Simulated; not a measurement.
Take the following structure.

```yaml
crystal:
  lattice:
    - [2.51218, 0.00000, 0.00000]
    - [-1.25609, 2.17561, 0.00000]
    - [0.00000, 0.00000, 8.34316]
  atoms:
    - { symbol: B, position: [0.33333, 0.66667, 0.25000] }
    - { symbol: B, position: [0.66667, 0.33333, 0.75000] }
    - { symbol: N, position: [0.33333, 0.66667, 0.75000] }
    - { symbol: N, position: [0.66667, 0.33333, 0.25000] }
```

> Work out the structure from the coordinates.

This is BN. The lattice is primitive hexagonal and the space group P6_3/mmc (No. 194). It has 4 atoms to the cell (2 B, 2 N). The polyhedra are BN3 triangles; they share corners. Around each B lie three N in a trigonal planar arrangement at 1.45 Å. N is linked to three B in a trigonal planar arrangement at 1.45 Å. The contacts within bonding distance build BN layers parallel to (001).

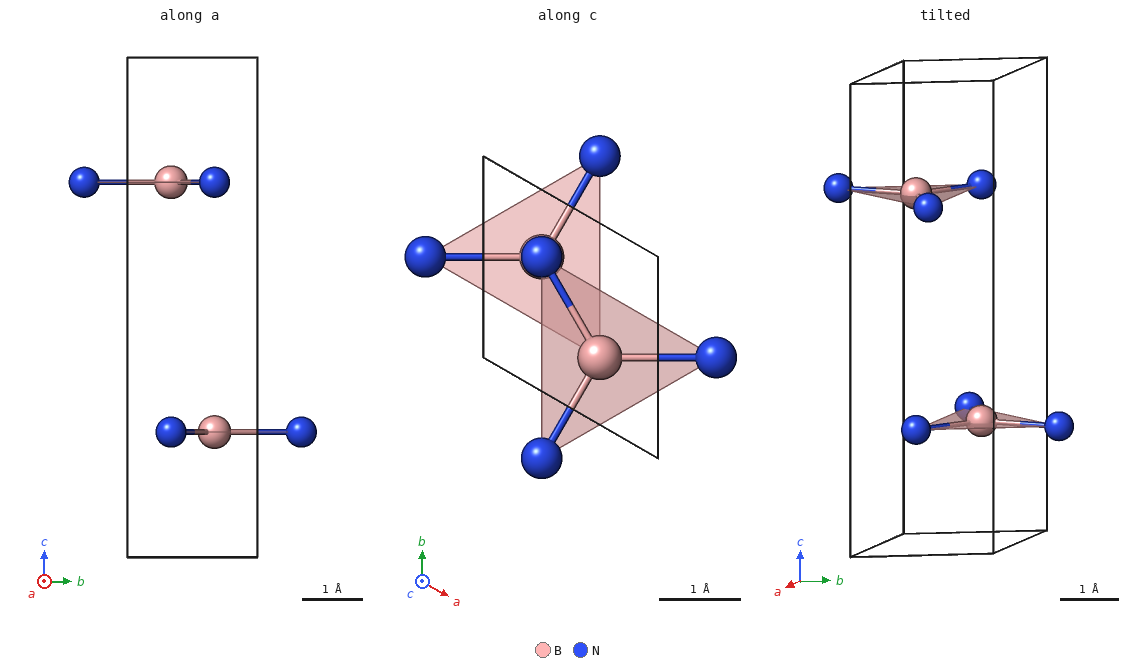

A polyhedral picture of a crystal structure, seen along the a axis, along the c axis and slightly off an axis. Lines trace the edges of the conventional unit cell. Some neighbours outside the box are added. Colours: boron pink, nitrogen blue.

Its origin is a structure listed in the Materials Project. Earlier steps of the study may have refined or changed the cell and positions. An electronic-structure calculation with the program was run on it.

A run of the PBE single point behind this (48 atoms in its input) took 5 s on 4 threads of Arm Neoverse V2, with a peak memory of 1.7 GiB. Command: `dft run input.yaml --threads 4 --pin off --max-ram 8192MiB --backend cpu --events-out ev --progress --plain --runs-dir out`. The host was shared with other jobs. The program was a development build.
